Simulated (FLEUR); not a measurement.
# Energy of Ti along an even scaling of the cell

System: Ti (1 atom in the cell).
Method: Kohn-Sham DFT of a periodic cell, PBE, all-electron, no spin polarisation (FLEUR MaX-R8.1 (later development tree)).

The 7 runs differ only in the geometry, by an even scaling of the cell at fixed fractional positions. The structure derives from an entry of the Crystallography Open Database.

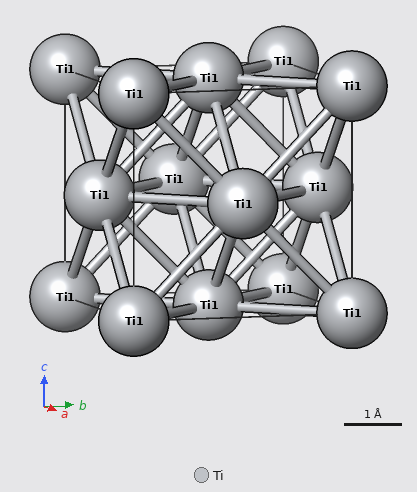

Figure 1. The structure of run 4 (ball-and-stick view of the cell 4 times as large as that of the calculation, set on its symmetry axes, seen slightly off an axis; atoms are numbered from 1 in the order of the input).

## Input of run 4
```
<?xml version="1.0" encoding="UTF-8" standalone="no"?>
<fleurInput fleurInputVersion="0.39">
   <comment>
      Ti                                                                                                  
   </comment>
   <calculationSetup>
      <cutoffs Kmax="3.8" Gmax="11.8" GmaxXC="11.8" numbands="0"/>
      <scfLoop itmax="60" minDistance="0.00001" maxIterBroyd="15" imix="Anderson" alpha="0.05" precondParam="0.0" spinf="2.0" sdNocoIR="T"/>
      <coreElectrons ctail="T" frcor="F" kcrel="0" coretail_lmax="0"/>
      <xcFunctional name="pbe" relativisticCorrections="F"/>
      <magnetism jspins="1"/>
      <soc l_soc="F" theta="0.0" phi="0.0" spav="F"/>
      <expertModes spex="0" secvar="F"/>
      <geometryOptimization l_f="T" forcealpha="1.0" forcemix="BFGS" epsdisp="0.0005" epsforce="0.0002"/>
      <ldaU l_linMix="F" mixParam="0.05" spinf="1.0"/>
   </calculationSetup>
   <cell>
      <bzIntegration valenceElectrons="12.0" mode="hist" fermiSmearingEnergy="0.00183747">
         <kPointListSelection listName="default-1"/>
         <!-- k-points included here -->
         <xi:include xmlns:xi="http://www.w3.org/2001/XInclude" href="kpts.xml"> </xi:include>
      </bzIntegration>
      <!-- symmetry operations included here -->
      <xi:include xmlns:xi="http://www.w3.org/2001/XInclude" href="sym.xml"> </xi:include>
      <bulkLattice scale="1.0">
         <bravaisMatrix>
            <row-1>    0.0000000000000000     3.8361440329379994     3.8361440329379994</row-1>
            <row-2>    3.8361440329379994     0.0000000000000000     3.8361440329379994</row-2>
            <row-3>    3.8361440329379994     3.8361440329379994     0.0000000000000000</row-3>
         </bravaisMatrix>
      </bulkLattice>
   </cell>
   <atomSpecies>
      <species name="Titanium (Ti)" element="Ti" atomicNumber="22">
         <mtSphere radius="2.46" gridPoints="829" logIncrement="0.015"/>
         <atomicCutoffs lmax="10" lnonsphr="8"/>
         <electronConfig flipSpins="F">
            <coreConfig>(1s1/2) (2s1/2) (2p1/2) (2p3/2)</coreConfig>
            <valenceConfig>(3s1/2) (3p1/2) (3p3/2) (4s1/2) (3d3/2) (3d5/2)</valenceConfig>
            <stateOccupation state="(3d3/2)" spinUp="0.400000" spinDown="0.400000"/>
            <stateOccupation state="(3d5/2)" spinUp="0.600000" spinDown="0.600000"/>
         </electronConfig>
         <energyParameters s="4" p="4" d="3" f="4"/>
         <lo type="SCLO" l="0" n="3" eDeriv="0"/>
         <lo type="SCLO" l="1" n="3" eDeriv="0"/>
         <lo type="SCLO" l="1" n="3" eDeriv="1"/>
         <lo type="SCLO" l="2" n="3" eDeriv="2"/>
         <lo type="SCLO" l="3" n="4" eDeriv="2"/>
      </species>
   </atomSpecies>
   <atomGroups>
      <atomGroup species="Titanium (Ti)">
         <relPos label="                   1">.0000000000 .0000000000 .0000000000</relPos>
         <force calculate="T" relaxXYZ="TTT"/>
      </atomGroup>
   </atomGroups>
   <output dos="F" band="F" slice="F">
      <checks vchk="F" cdinf="F"/>
      <bandDOS minEnergy="-.5*Htr" maxEnergy="0.5*Htr" sigma="0.015" storeEVData="T"/>
      <vacuumDOS vacdos="F" integ="F" star="F" nstars="0" locx1="0.0" locy1="0.0" locx2="0.0" locy2="0.0" nstm="0" tworkf="0.0"/>
      <unfoldingBand unfoldBand="F" supercellX="1" supercellY="1" supercellZ="1"/>
      <plotting iplot="0" polar="F">
         <plot TwoD="T" vec1="  1.0  0.0  0.0" vec2="  0.0  1.0  0.0" vec3="  0.0  0.0  1.0" zero="  0.0  0.0  0.0" file="plot"/>
      </plotting>
      <chargeDensitySlicing numkpt="0" minEigenval="0.0" maxEigenval="0.0" nnne="0" pallst="F"/>
      <specialOutput eonly="F"/>
      <moessbauerParams electricFieldGradient="T" isomerShift="T" coreHyperfine="T" valenceHyperfine="T"/>
      <magneticCircularDichroism mcd="F" energyLo="-10.0" energyUp="0.0"/>
   </output>
  <!-- We include the file relax.xml here to enable relaxations (see documentation) -->
  <xi:include xmlns:xi="http://www.w3.org/2001/XInclude" href="relax.xml"> <xi:fallback/> </xi:include>
</fleurInput>
```

Command:
```bash
inpgen -f crystal.txt -profile fastHighL; fleur_MPI
```

Run 3 has the same physical settings and fractional positions; its lattice vectors (Å) are:
```
   0.000000    2.016375    2.016375
   2.016375    0.000000    2.016375
   2.016375    2.016375    0.000000
```

## Results, with one run withheld

| run | volume per atom (Å³) | free energy per atom, from the lowest run given (meV) |
| --- | --- | --- |
| 1 | 15.727 | 59.05 |
| 2 | 16.062 | 36.13 |
| 3 | 16.396 | ? |
| 4 | 16.731 | 7.90 |
| 5 | 17.065 | 1.62 |
| 6 | 17.400 | 0.00 |
| 7 | 17.735 | 2.56 |

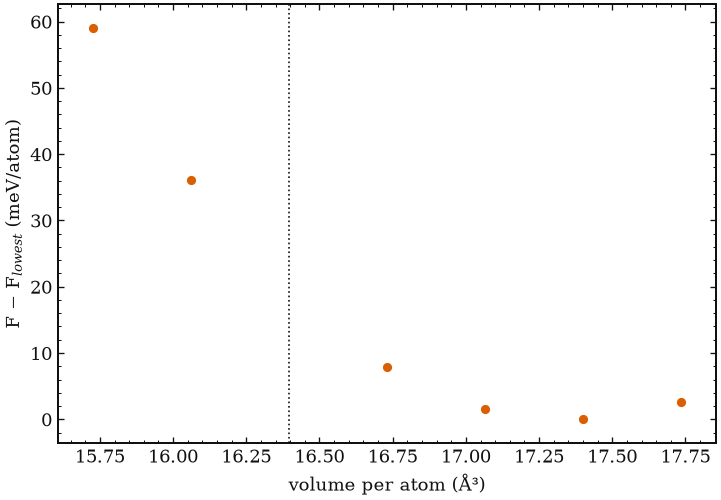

Figure 2. Free energy per atom of the runs given; the dotted line marks run 3.

What should run 3 give?

A cubic polynomial in V^(−2/3) (the Birch–Murnaghan form), fitted to the 6 runs given, misses them by at most 0.03 meV per atom. With x = V^(−2/3) − 0.15268 Å⁻², it reads F = 7.1221 + 4072.3 x + 5.7403e+05 x² − 9.2224e+05 x³ (meV per atom). At run 3 it gives 19.27 meV per atom, and the run itself gives 19.34. The fit has its minimum at 17.358 Å³ per atom, where V d²F/dV² gives 107 GPa: the bulk modulus at this level, since symmetry fixes the shape and the positions.

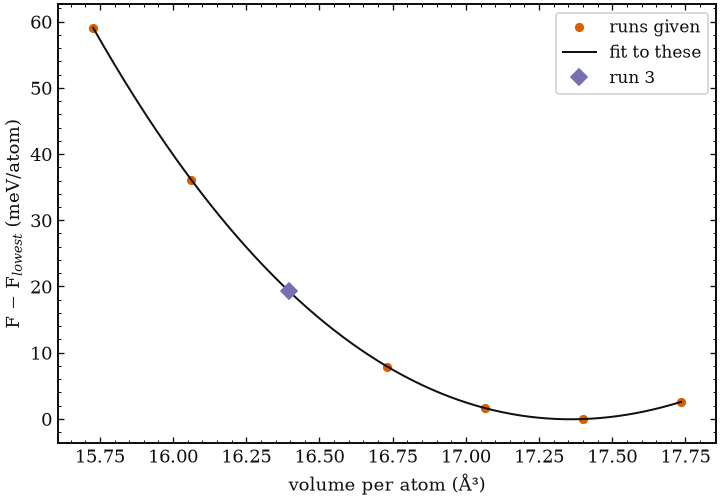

Figure 3. The fit and the withheld run.

## Output (run 3)
```
Welcome to FLEUR        (www.flapw.de)
      MaX-Release 8.1          (www.max-centre.eu)

 ========== k-point set info ==========
 Selected k-point list: default-1
 k-point list type: mesh
 11 x 11 x 11
 Number of k points: 56

 ------------Calculation Setup---------------------------
 Number of MPI-tasks      :            1
 Number of PE/node        :            1
 Number of OMP-threads    :            1
 Most efficient MPI parallelization for:
           1           2           4           7           8          14          28          56
 Additional eigenvalue parallelization possible
 Number of basis functions:          148
 Approximate size of matrices (H+S) per k-point:         0.000 GB
 --------------------------------------------------------

 Iteration:     1   Distance:       7.52608198 me/bohr^3

 Iteration:     2   Distance:       6.73226008 me/bohr^3

 Iteration:     3   Distance:       2.70155478 me/bohr^3

 Iteration:     4   Distance:       1.57641339 me/bohr^3

 Iteration:     5   Distance:       0.29172100 me/bohr^3

 Iteration:     6   Distance:       0.14566496 me/bohr^3

 Iteration:     7   Distance:       0.02899159 me/bohr^3

 Iteration:     8   Distance:       0.00606348 me/bohr^3

 Iteration:     9   Distance:       0.00115497 me/bohr^3

 Iteration:    10   Distance:       0.00002901 me/bohr^3

 Iteration:    11   Distance:       0.00004134 me/bohr^3

 Iteration:    12   Distance:       0.00000426 me/bohr^3

 ********************************************************************
 Run finished successfully
 Stop message:
   all done
 ********************************************************************
```

Wall times: PBE equation of state (6 runs), 7.6 to 8.4 s each; PBE single point, 14 s. They ran on one thread of Arm Neoverse V1. Each time covers all that its run computed. The hosts were shared with other jobs.
